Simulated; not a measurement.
## Single-point calculation of ZnO (part 2 of 2)

The same run, continued: ZnO (slab, 12 atoms in the cell); DFT LDA, scalar-relativistic, plane waves, PAW, no spin polarisation; cutoff 420 eV, 9×9×1 k-mesh, Gaussian smearing of 0.05 eV. The structure derives from an entry of the Crystallography Open Database. It belongs to a series of runs on one base structure; here: functional: lda.

Geometry of the input (Å; fractional positions):
```
3.2795  0.0000  0.0000
-1.6397  2.8401  0.0000
0.0000  0.0000  28.8728
O  0.3333  0.6667  0.2598
Zn 0.6667  0.3333  0.2819
O  0.6667  0.3333  0.3514
Zn 0.3333  0.6667  0.3736
O  0.3333  0.6667  0.4431
Zn 0.6667  0.3333  0.4653
O  0.6667  0.3333  0.5347
Zn 0.3333  0.6667  0.5569
O  0.3333  0.6667  0.6264
Zn 0.6667  0.3333  0.6486
O  0.6667  0.3333  0.7181
Zn 0.3333  0.6667  0.7402
```

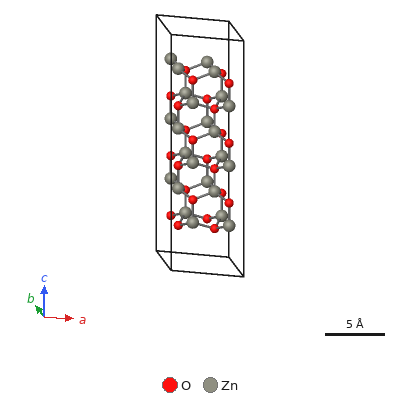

The input geometry (ball-and-stick view of the 2 × 2 repeat of the cell, with the vacuum cut short, seen slightly off an axis). An atom can appear more than once, as a periodic image.

## The program's output, continued
```
SCF iter   1: F=—  HF=-22808.920186 eV  |F-HF|=—  |Δ(HF+E_count)|=         —  Δρ=1.38e-2  dr2=6.02e-1  ethr=1.77e-3  p=0.197 e·Å  D=1.33e-1 V/Å  ΔV_dip=-3.83 eV  dr2_dipole=1.80e-1  V_vac-E_F(+/−)=4.27/8.10 eV  ⟨swp⟩=8.5  Hψ=3900  notcnv=0  defer=41
efield: sawtooth ramp at fractional position 0.9800 (placed from the atoms, in the widest stretch of the axis that holds none; the zero of the levels goes with the place), width 0.0400; the density the first Hamiltonian is built on has a dipole p = 0.197 e·Å; the dipole correction subtracts the counter field D = 1.33e-1 V/Å, which shifts the + side's vacuum level by -3.83 eV against the − side's; the planar-averaged density in the ramp window peaks in size at 4.9e-5 e/Å³
preconditioner: auto → LDOS  [metal: Δε(μ)=0.016 eV  Ē_g=11.580 eV  σ=0.050 eV  W_gap=0.17  n_scr=62 (ndim 8)  ℏωp=23.5 eV  f_vac=0.428  D(μ)=4.30/eV (n_scr^D=14)  β→1.0]
SCF iter   2: F=—  HF=-22809.057566 eV  |F-HF|=—  |Δ(HF+E_count)|=   1.37e-1  Δρ=2.16e-2  dr2=9.69e-1  ethr=5.58e-4  p=0.231 e·Å  D=1.55e-1 V/Å  ΔV_dip=-4.48 eV  dr2_dipole=3.00e-2  V_vac-E_F(+/−)=4.06/8.54 eV  ⟨swp⟩=3.0  Hψ=1679  notcnv=0  defer=68
SCF iter   3: F=—  HF=-22808.812470 eV  |F-HF|=—  |Δ(HF+E_count)|=   2.45e-1  Δρ=6.96e-3  dr2=1.45e-1  ethr=5.58e-4  p=0.232 e·Å  D=1.56e-1 V/Å  ΔV_dip=-4.51 eV  dr2_dipole=4.89e-2  V_vac-E_F(+/−)=3.94/8.45 eV  ⟨swp⟩=2.2  Hψ=1419  notcnv=0  defer=68
SCF iter   4: F=—  HF=-22808.785055 eV  |F-HF|=—  |Δ(HF+E_count)|=   2.74e-2  Δρ=1.50e-3  dr2=1.43e-2  ethr=1.34e-4  p=0.229 e·Å  D=1.54e-1 V/Å  ΔV_dip=-4.45 eV  dr2_dipole=3.12e-3  V_vac-E_F(+/−)=3.96/8.41 eV  ⟨swp⟩=2.6  Hψ=1594  notcnv=0  defer=70
SCF iter   5: F=—  HF=-22808.784378 eV  |F-HF|=—  |Δ(HF+E_count)|=   6.77e-4  Δρ=1.33e-3  dr2=7.88e-3  ethr=1.32e-5  p=0.234 e·Å  D=1.58e-1 V/Å  ΔV_dip=-4.55 eV  dr2_dipole=2.17e-3  V_vac-E_F(+/−)=3.92/8.47 eV  ⟨swp⟩=2.4  Hψ=1117  notcnv=0  defer=69
SCF iter   6: F=—  HF=-22808.784062 eV  |F-HF|=—  |Δ(HF+E_count)|=   3.17e-4  Δρ=9.98e-4  dr2=4.00e-3  ethr=7.29e-6  p=0.236 e·Å  D=1.59e-1 V/Å  ΔV_dip=-4.59 eV  dr2_dipole=6.59e-5  V_vac-E_F(+/−)=3.92/8.50 eV  ⟨swp⟩=2.3  Hψ=1264  notcnv=0  defer=69
SCF iter   7: F=—  HF=-22808.783774 eV  |F-HF|=—  |Δ(HF+E_count)|=   2.88e-4  Δρ=6.16e-4  dr2=2.27e-3  ethr=3.71e-6  p=0.238 e·Å  D=1.60e-1 V/Å  ΔV_dip=-4.63 eV  dr2_dipole=5.72e-4  V_vac-E_F(+/−)=3.91/8.54 eV  ⟨swp⟩=2.8  Hψ=1318  notcnv=0  defer=69
SCF iter   8: F=—  HF=-22808.783680 eV  |F-HF|=—  |Δ(HF+E_count)|=   9.43e-5  Δρ=4.44e-4  dr2=7.04e-4  ethr=2.10e-6  p=0.239 e·Å  D=1.61e-1 V/Å  ΔV_dip=-4.65 eV  dr2_dipole=1.95e-4  V_vac-E_F(+/−)=3.91/8.56 eV  ⟨swp⟩=2.2  Hψ=1045  notcnv=0  defer=69
SCF iter   9: F=—  HF=-22808.783633 eV  |F-HF|=—  |Δ(HF+E_count)|=   4.70e-5  Δρ=3.17e-4  dr2=5.22e-4  ethr=6.52e-7  p=0.239 e·Å  D=1.61e-1 V/Å  ΔV_dip=-4.64 eV  dr2_dipole=4.10e-4  V_vac-E_F(+/−)=3.92/8.56 eV  ⟨swp⟩=2.3  Hψ=1172  notcnv=0  defer=69
SCF iter  10: F=—  HF=-22808.783600 eV  |F-HF|=—  |Δ(HF+E_count)|=   3.26e-5  Δρ=1.80e-4  dr2=8.64e-5  ethr=4.84e-7  p=0.238 e·Å  D=1.60e-1 V/Å  ΔV_dip=-4.62 eV  dr2_dipole=2.86e-7  V_vac-E_F(+/−)=3.93/8.55 eV  ⟨swp⟩=1.8  Hψ=734  notcnv=0  defer=69
SCF iter  11: F=—  HF=-22808.783428 eV  |F-HF|=—  |Δ(HF+E_count)|=   1.73e-4  Δρ=1.19e-4  dr2=4.50e-5  ethr=8.00e-8  p=0.237 e·Å  D=1.59e-1 V/Å  ΔV_dip=-4.60 eV  dr2_dipole=7.91e-6  V_vac-E_F(+/−)=3.93/8.54 eV  ⟨swp⟩=2.0  Hψ=1289  notcnv=0  defer=69
SCF iter  12: F=—  HF=-22808.783432 eV  |F-HF|=—  |Δ(HF+E_count)|=   4.06e-6  Δρ=8.37e-5  dr2=2.57e-5  ethr=4.17e-8  p=0.237 e·Å  D=1.59e-1 V/Å  ΔV_dip=-4.60 eV  dr2_dipole=7.82e-6  V_vac-E_F(+/−)=3.93/8.53 eV  ⟨swp⟩=2.1  Hψ=1209  notcnv=0  defer=69
SCF iter  13: F=—  HF=-22808.783433 eV  |F-HF|=—  |Δ(HF+E_count)|=   1.26e-6  Δρ=6.17e-5  dr2=1.26e-5  ethr=2.38e-8  p=0.236 e·Å  D=1.59e-1 V/Å  ΔV_dip=-4.59 eV  dr2_dipole=3.65e-6  V_vac-E_F(+/−)=3.93/8.53 eV  ⟨swp⟩=2.4  Hψ=1224  notcnv=0  defer=69
SCF iter  14: F=—  HF=-22808.783434 eV  |F-HF|=—  |Δ(HF+E_count)|=   9.28e-7  Δρ=3.61e-5  dr2=4.98e-6  ethr=1.17e-8  p=0.236 e·Å  D=1.59e-1 V/Å  ΔV_dip=-4.59 eV  dr2_dipole=3.41e-7  V_vac-E_F(+/−)=3.93/8.53 eV  ⟨swp⟩=2.2  Hψ=1109  notcnv=0  defer=69
SCF iter  15: F=—  HF=-22808.783435 eV  |F-HF|=—  |Δ(HF+E_count)|=   7.13e-7  Δρ=1.06e-5  dr2=9.49e-7  ethr=4.61e-9  p=0.237 e·Å  D=1.59e-1 V/Å  ΔV_dip=-4.60 eV  dr2_dipole=1.91e-8  V_vac-E_F(+/−)=3.93/8.53 eV  ⟨swp⟩=2.0  Hψ=1126  notcnv=0  defer=69
SCF iter  16: F=—  HF=-22808.783435 eV  |F-HF|=—  |Δ(HF+E_count)|=   1.88e-7  Δρ=8.03e-6  dr2=4.22e-7  ethr=8.79e-10  p=0.237 e·Å  D=1.59e-1 V/Å  ΔV_dip=-4.60 eV  dr2_dipole=2.22e-9  V_vac-E_F(+/−)=3.93/8.53 eV  ⟨swp⟩=2.0  Hψ=1207  notcnv=0  defer=69
SCF iter  17: F=—  HF=-22808.783435 eV  |F-HF|=—  |Δ(HF+E_count)|=   4.69e-8  Δρ=4.17e-6  dr2=1.56e-7  ethr=3.91e-10  p=0.237 e·Å  D=1.59e-1 V/Å  ΔV_dip=-4.60 eV  dr2_dipole=1.84e-9  V_vac-E_F(+/−)=3.93/8.53 eV  ⟨swp⟩=2.0  Hψ=1200  notcnv=0  defer=69
SCF iter  18: F=-22808.783435 eV  HF=-22808.783435 eV  |F-HF|=5.65e-8  |Δ(HF+E_count)|=   7.63e-9  Δρ=2.83e-6  dr2=6.40e-8  ethr=9.26e-11  p=0.237 e·Å  D=1.59e-1 V/Å  ΔV_dip=-4.60 eV  dr2_dipole=4.92e-13  V_vac-E_F(+/−)=3.93/8.53 eV  ⟨swp⟩=20.4  Hψ=7846  notcnv=0
SCF 1 converged in 18 iterations: F = -22808.783435 eV  dr2 = 6.40e-8
  greatest PAW one-centre occupation: 0.988 electrons in one spin orbital (limit 2), on the Zn atom at site 11 (counted from 0), in its partial waves of l = 2
WARN: The output density's exchange-correlation potential varies sharply where the density is thin. Do not read a vacuum level from v_tot or v_xc, or from such a field of the output density. On a cell that repeats whose density bears no net charge and no dipole along the vacuum's axis use v_es (v_loc + v_h of the components); under efield.dipole_correction with no amplitude use v_es + v_field, which holds any external_charges[].barrier, or the levels of the report's work_function block, which leave it out; under a non-zero efield.amplitude the vacuum is tilted and has no level; on a cell that repeats and bears such a dipole with no correction it is tilted too, and efield.dipole_correction with no amplitude gives each side of its ramp a level where efield: is served; in a cell that repeats whose density bears a net charge (total_charge, or a fill off its count) it is curved and has none; of a slab under crystal.periodic whose density bears no net charge use v_es, which has a level on each side, short of where the two are joined; of another it falls or rises all the way out and has none; of a slab beside external_charges read slab_vacuum_level instead, which it has where they leave it neutral. The grid or the basis barely resolves most such structure, and the values can differ between equally converged runs; as a rule a tighter scf.convergence.dr2_threshold does not remove it. Where the density itself ripples (under the LDA too) a higher basis.ecutwfc lessens it. The files hold the spikes' plane waves up to the density's cutoff. Files: v_tot_of_output_density and the like, and their columns of v_z.tsv (output.write_potential); v_xc_of_output_density and the like, and their columns of v_comp_z.tsv (output.write_potential_components). Measured: with its Gaussian average of σ = 0.25 Å subtracted twice, the exchange-correlation potential is over 0.1 eV at 156 of the grid points where the equally averaged density (valence and model cores) is under 1e-3 e/Å³, and 0.451 eV at the most among them, at an averaged density of 1.1e-4 e/Å³. The input density's (outcome.potential() and, of a run that writes arrays, v_tot and v_xc) is over 0.1 eV, so measured, at 162 points of its own thin density, 0.451 eV at the most. See output.write_potential in the manual, Limitations
SCF converged after 18 iterations
Free energy (F): -22808.783435 eV
Harris-Foulkes:  -22808.783435 eV  (|F-HF|=5.65e-8)
Internal energy: -22808.775585 eV  (E = F + TS)
E sigma→0 (E₀):  -22808.779510 eV
Entropy (-TS):   -0.007850 eV (-0.654 meV/atom)
Fermi energy:    1.020938 eV
Dipole field:    D = 0.159327 V/Å  (p = 0.236786 e·Å, saw-weighted, corrected)
Work function:   Φ+ = 3.9304 eV   Φ− = 8.5306 eV
Levels:          The Fermi level and band energies are counted from a zero that moves with the ramp; work functions are not
--- Per-component energies (eV) ---
  E_band       = -541.269756
  E_kinetic    = 1817.668826
  E_local      = -125076.540822  (includes V_loc(G=0)·N_el)
  E_nonlocal   = 4025.972361
  E_hartree    = 61100.772486
  E_xc         = -1235.978142
  E_vxc        = -865.391009  (∫ρ·V_xc dr)
  E_paw        = -11439.783751  (= ΣΔE_a)
  E_vpaw       = -2642.816860  (= ΣTr[D̂ρ^β])
  E_aug_tail   = 0.012529  (compensation charges beyond the density's cutoff)
  E_efield     = 0.018863  (sawtooth field / dipole correction)
  E_vefield    = -1.797633  (∫n·V_field dr)
  E_ewald      = 47989.157687
  E_core_change = 9.924377  (= ΣΔE_core)
  E_smearing   = -0.007850  (= −TS)
  E_closure    = 0.000000  (closes the sum)
  Σ components = -22808.783435   (vs F -22808.783435, Δ=0.00e0)
--- Forces (eV/Å), atoms counted from 1 ---
  atom   1  O     -0.00000000     0.00000000     1.65885481
  atom   2  Zn     0.00000000     0.00000000    -1.22899299
  atom   3  O     -0.00000000    -0.00000000     0.46283817
  atom   4  Zn     0.00000000    -0.00000000    -0.37742596
  atom   5  O      0.00000000     0.00000000     0.30048174
  atom   6  Zn     0.00000000     0.00000000    -0.31035776
  atom   7  O     -0.00000000    -0.00000000     0.32390604
  atom   8  Zn    -0.00000000    -0.00000000    -0.36702803
  atom   9  O      0.00000000     0.00000000     0.38031956
  atom  10  Zn    -0.00000000     0.00000000    -0.56904266
  atom  11  O      0.00000000     0.00000000     0.85448729
  atom  12  Zn     0.00000000    -0.00000000    -1.12811195
  max |Σ_I F_I| component: 7.17e-5 eV/Å
--- Stress (GPa, compression-positive) ---
       -7.556991       0.000000      -0.000000
       -0.000000      -7.556991       0.000000
        0.000000       0.000000      -4.966207
  P = ⅓ Tr σ = -6.6934 GPa (-66.934 kbar)
--- Band table (eV; the first three rows and the last of 12) ---
  k-point 0: bands = ["-18.2286", "-17.4393", "-16.9498", "-16.5487", "-16.1195", "-14.9596", "-6.7569", "-6.7569", "-6.7563", "-5.9603", "-5.9127", "-5.9127", "-5.8318", "-5.8318", "-5.4298", "-5.3579", "-5.3579", "-5.0378", "-4.9608", "-4.9608", "-4.9079", "-4.9079", "-4.8368", "-4.6369", "-4.5974", "-4.5974", "-4.3238", "-4.3238", "-4.1909", "-4.1909", "-3.9158", "-3.9158", "-3.5751", "-3.5512", "-3.5512", "-3.2761", "-3.2612", "-3.2612", "-2.4316", "-1.5834", "-1.5093", "-1.5093", "-0.7237", "-0.6827", "-0.6827", "-0.1742", "-0.1742", "0.0417", "0.2325", "0.2325", "0.6529", "0.6529", "0.8113", "1.4068", "1.4068", "1.8018", "2.7612", "3.5757", "4.1097", "4.8142", "5.3636", "5.8413", "7.1237", "8.3811", "9.0973", "9.5068"]
  k-point 1: bands = ["-18.1754", "-17.3872", "-16.8987", "-16.4996", "-16.0750", "-14.9135", "-6.7985", "-6.7144", "-6.7002", "-5.9583", "-5.9181", "-5.8770", "-5.8447", "-5.8210", "-5.4169", "-5.3678", "-5.3123", "-5.0214", "-4.9709", "-4.9452", "-4.9157", "-4.9094", "-4.7557", "-4.6316", "-4.5708", "-4.5515", "-4.3259", "-4.3169", "-4.1951", "-4.1415", "-3.9175", "-3.9154", "-3.5815", "-3.5530", "-3.5504", "-3.3310", "-3.2628", "-3.1428", "-2.4514", "-1.9947", "-1.6392", "-1.4991", "-1.1792", "-0.8102", "-0.7367", "-0.4614", "-0.2996", "-0.2312", "0.1117", "0.1600", "0.4437", "0.5405", "0.9488", "0.9846", "1.2932", "2.2411", "3.1641", "3.9539", "4.5004", "5.2073", "5.6583", "6.2611", "7.3137", "8.4419", "9.1841", "9.6322"]
  k-point 2: bands = ["-18.0378", "-17.2524", "-16.7665", "-16.3726", "-15.9602", "-14.7948", "-6.8664", "-6.6077", "-6.5616", "-6.0279", "-5.9192", "-5.8344", "-5.7765", "-5.7333", "-5.4826", "-5.2793", "-5.1951", "-5.0851", "-4.9783", "-4.9064", "-4.8723", "-4.7969", "-4.6990", "-4.5863", "-4.4375", "-4.4324", "-4.3224", "-4.2702", "-4.1708", "-4.0118", "-3.9133", "-3.9074", "-3.6120", "-3.5494", "-3.5339", "-3.3739", "-3.2629", "-3.1290", "-2.8442", "-2.2648", "-2.0603", "-1.9729", "-1.6527", "-1.3644", "-1.1376", "-1.0165", "-0.7756", "-0.6211", "-0.2688", "-0.1968", "0.2263", "0.2531", "0.9704", "0.9892", "1.0041", "3.1564", "4.0081", "4.7816", "5.3281", "5.9556", "6.4926", "7.0847", "7.7789", "8.5301", "8.8613", "9.3279"]
  k-point 11: bands = ["-17.6950", "-16.9164", "-16.4366", "-16.0544", "-15.6752", "-14.5010", "-6.6156", "-6.3188", "-6.0861", "-5.8755", "-5.8439", "-5.7239", "-5.6626", "-5.3247", "-5.1840", "-5.0774", "-5.0766", "-4.9611", "-4.8779", "-4.7698", "-4.5954", "-4.4867", "-4.4856", "-4.4096", "-4.3709", "-4.2804", "-4.1451", "-4.0883", "-4.0557", "-3.9985", "-3.9927", "-3.8510", "-3.7705", "-3.6890", "-3.6306", "-3.5601", "-3.3868", "-3.3356", "-3.2463", "-3.1837", "-3.0647", "-2.9580", "-2.6433", "-2.5785", "-2.3652", "-2.3070", "-2.0270", "-1.6680", "-1.4450", "-1.1827", "-0.7929", "-0.6924", "-0.2764", "0.8391", "3.6286", "6.0320", "6.6727", "7.1519", "7.2136", "7.6906", "7.8081", "8.0916", "8.2358", "8.2739", "8.5903", "8.6322"]
```

## Results in brief

- outcome: converged
- electrons treated: 108
- free energy: −22808.7834 eV
- work function, top face: 3.93 eV
- work function, bottom face: 8.53 eV
- Fermi energy: 1.021 eV
- gap on the k-point mesh: none (metallic)
- work function (upper face): 3.93 eV
- largest force (length of the vector): 1.659 eV/Å
- hardware: 1 thread of Arm Neoverse V2, 24 GiB of memory available, shared host
- wall time: 45 s
- peak memory: 0.47 GiB

The program warns: the exchange-correlation potential is rough where the density is thin.
